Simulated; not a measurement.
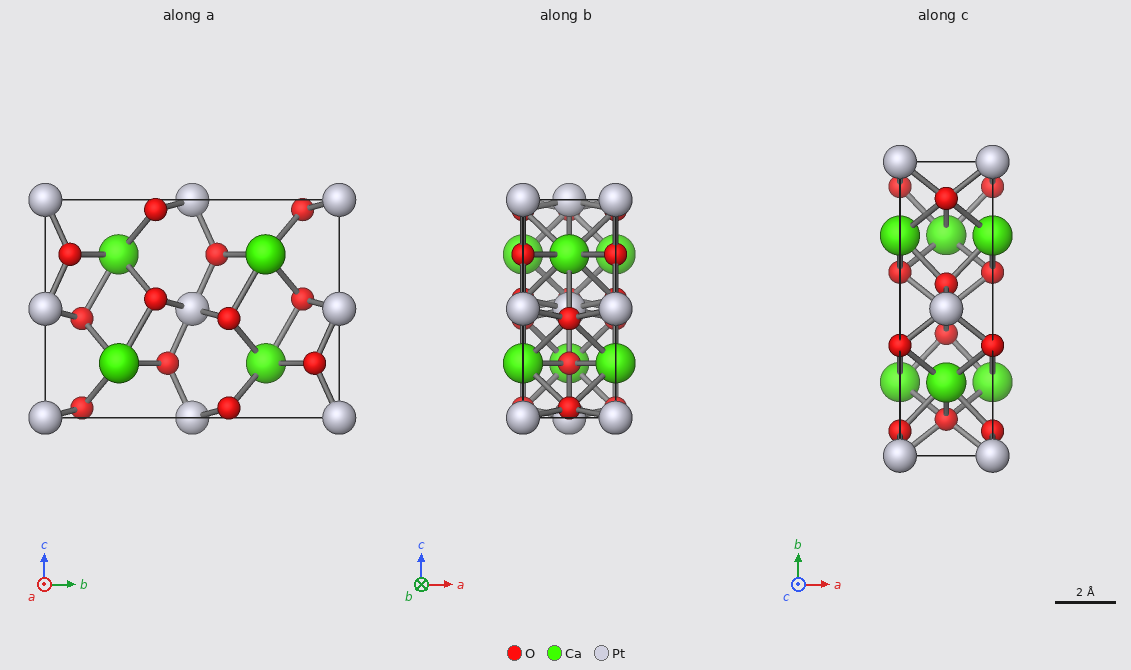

We look at a ball-and-stick model of the crystal along the a axis, along the b axis and along the c axis. The frame is the conventional unit cell; atoms at its boundary are shown with their periodic copies.

Sticks mark Ca–O up to 3.14 Å, O–Pt up to 2.54 Å (cut-off distances).

The composition is CaPtO$_{3}$.

Q: How many neighbours does Pt have, and of what kind?

A: Six O in a distorted octahedral arrangement at about 2.0 Å.

Q: Is the bonded network molecular, chain-like, layered or three-dimensional?

A: With all bonds counted the structure is a three-dimensional framework. Leaving out the bonds to Ca, what remains is PtO3 layers parallel to (010).

Provenance: a structure as deposited in the Crystallography Open Database, scaled to 99.5 % of the listed volume; not relaxed. An electronic-structure calculation with the program was run on it.

At this level of theory the cell isn't at rest (compressed, at 10 GPa and force components up to 1.0 eV/Å), so its distances can differ from those at equilibrium, the more so the softer the solid.

Run time: the run behind this (10 atoms in its input) took 91 s of wall time on one thread (processor not recorded). The program was a development build.
